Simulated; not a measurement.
System: Ag.

Input

```
crystal:
  lattice:
    - [-1.6931851937, 1.6931851937, 1.5722433941]
    - [1.6931851937, -1.6931851937, 1.5722433941]
    - [1.6931851937, 1.6931851937, -1.5722433941]
  atoms:
    - { symbol: Ag, position: [0.0, 0.0, 0.0] }
basis:
  ecutwfc: 420
kpoints:
  mp_grid: { grid: [26, 26, 26] }
hamiltonian:
  xc: pbesol
scf:
  occupations: { method: gaussian, width: 0.15 }
output:
  forces: true
  stress: true
  eigenvalues: true
  write_density: true
  write_potential: true
  elf: true
  volumetric_format: npy
```

Launched as:

```sh
dft run input.yaml --threads 2 --pin off --max-ram 5120MiB --backend cpu --events-out ev --progress --plain --runs-dir out
```

Below, planes, directions and counts refer to the conventional cell (a = 3.39 Å, b = 3.39 Å, c = 3.14 Å, α = 90.00°, β = 90.00°, γ = 90.00°).

Space group I4/mmm; a structure from a database of computed crystals, not necessarily the ambient phase; changed on purpose from its base cell (strain +0.050 along x and y, -0.025 along z, atoms carried along); computed pressure about −7 GPa in this cell; computed without spin polarisation.

Level of theory: DFT PBEsol, scalar-relativistic, plane waves, PAW.

Predict the valence pseudo-density and electron localisation function between the atoms.

Answer. Ag–Ag (2.86 Å): the density is about 0.22 e/Å³ at the midpoint; the ELF is about 0.15 at the midpoint: no shared electron pair shows on this line.

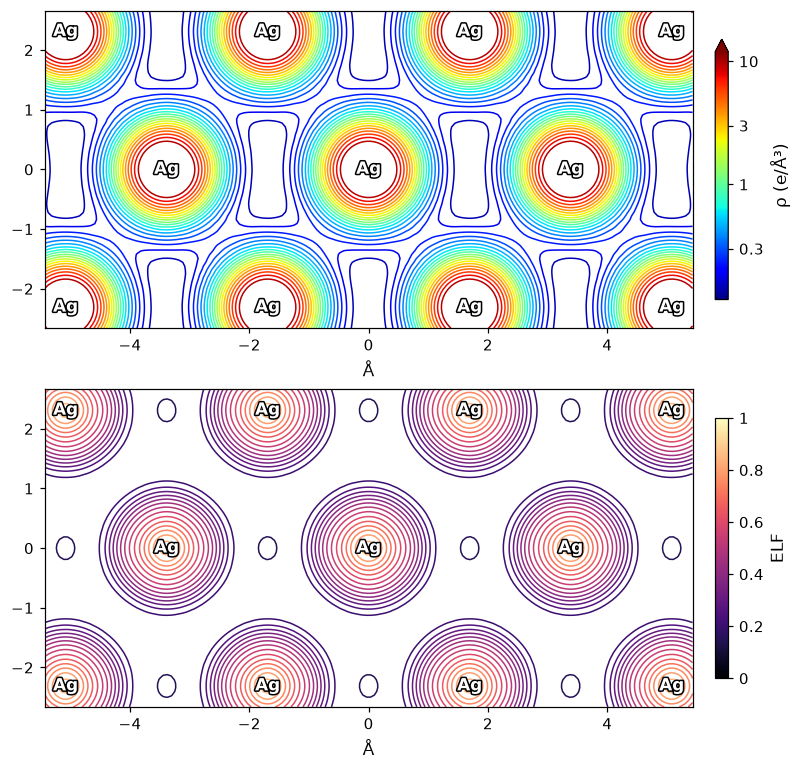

Computed valence pseudo-density and electron localisation function on the (011̄) plane of the conventional cell, in this order. 

Time and hardware: the PBEsol single point behind this took 6.2 s of wall time on 2 threads of Intel Xeon 6975P-C (Granite Rapids), with a peak memory of 0.62 GiB. The host was shared, so the time is rough. The program was a development build.
